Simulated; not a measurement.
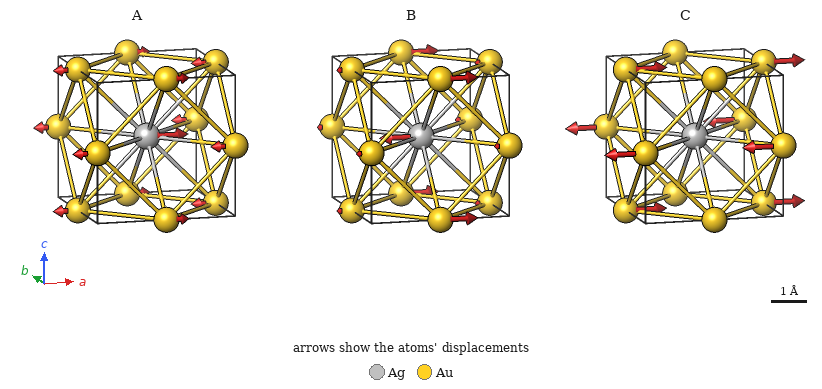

Modes of crystalline AgAu$_{3}$, space group Pm-3m (No. 221), at the zone centre (one member of each degenerate set). Displacements are drawn as red arrows; their common scale and sign are arbitrary. Style: ball-and-stick. Shown: the cell of the calculation, slightly off an axis.

Theory: DFT PBE, scalar-relativistic, plane waves, PAW.

The frequencies depend somewhat on the k-mesh and the smearing.

Question: Give the symmetry species and the selection rules of each.

Answer: A is T₁u, infrared-active by symmetry (143 cm⁻¹). B is T₁u, infrared-active by symmetry (90 cm⁻¹). C is T₂u, silent by symmetry (neither infrared- nor Raman-active) (79 cm⁻¹). The crystal has a centre of inversion, so no mode is both. In a metal the free carriers screen the infrared response.

Cost: the PBE phonon run behind this needed 12 min (wall time) on 2 threads of Arm Neoverse V1, with a peak memory of 1.8 GiB. The host was shared, and the program was a development build.
